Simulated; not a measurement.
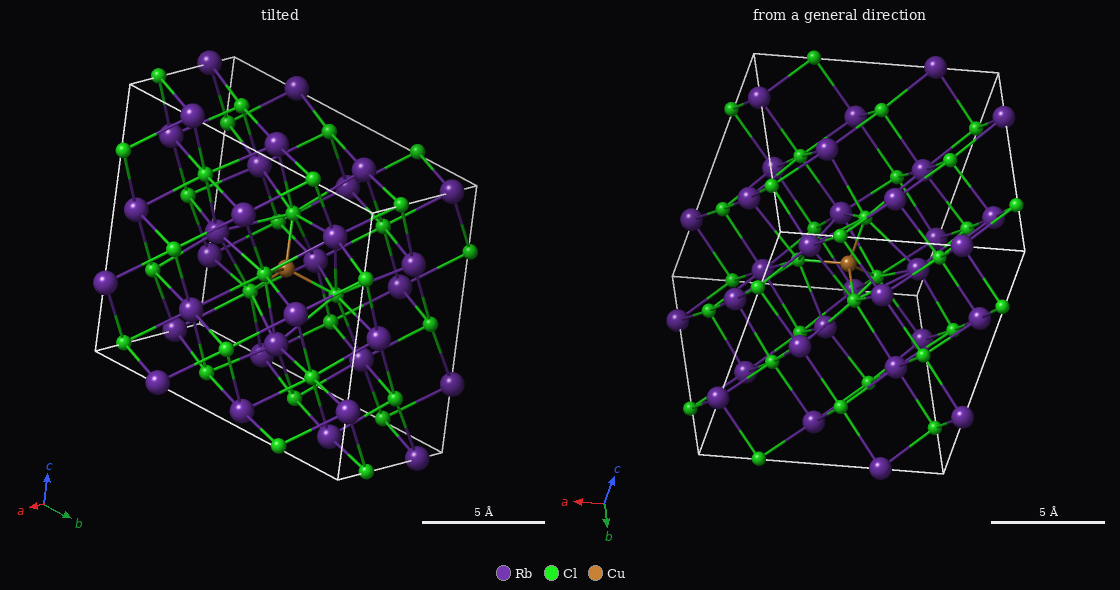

The figure gives a ball-and-stick picture of the atoms, viewed slightly off an axis and from a general direction. Lines trace the edges of the supercell. The host is RbCl, in a cell of 32 sites, and the cell carries a charge of +1.

Describe the defect.

An interstitial copper atom. It is bonded to four Cl in a tetrahedral arrangement at about 2.3 Å.

All computed values are from DFT PBEsol, scalar-relativistic, plane waves, PAW. Settings: a kinetic-energy cutoff of 420 eV, a 2×2×2 k-point grid, Gaussian smearing of 0.01 eV, collinear spins.

Is a magnetic moment found?

No net moment in this solution.

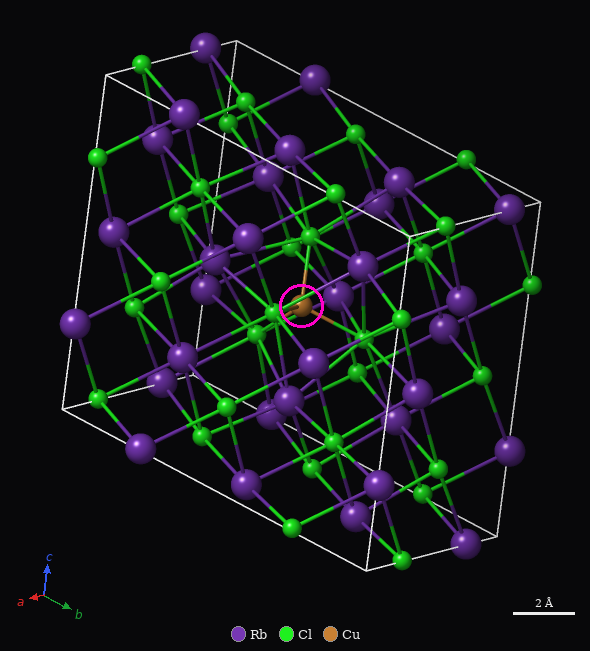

The same cell with a ring at the defect's site.

The atoms were relaxed in the host's cell with DFT PBEsol, scalar-relativistic, plane waves, PAW.

Cost: the PBEsol relaxation behind this (33 atoms in its input) took 1.7 min on 4 threads of Arm Neoverse V1, with a peak memory of 3.6 GiB. The machine was shared, and the program was a development build.
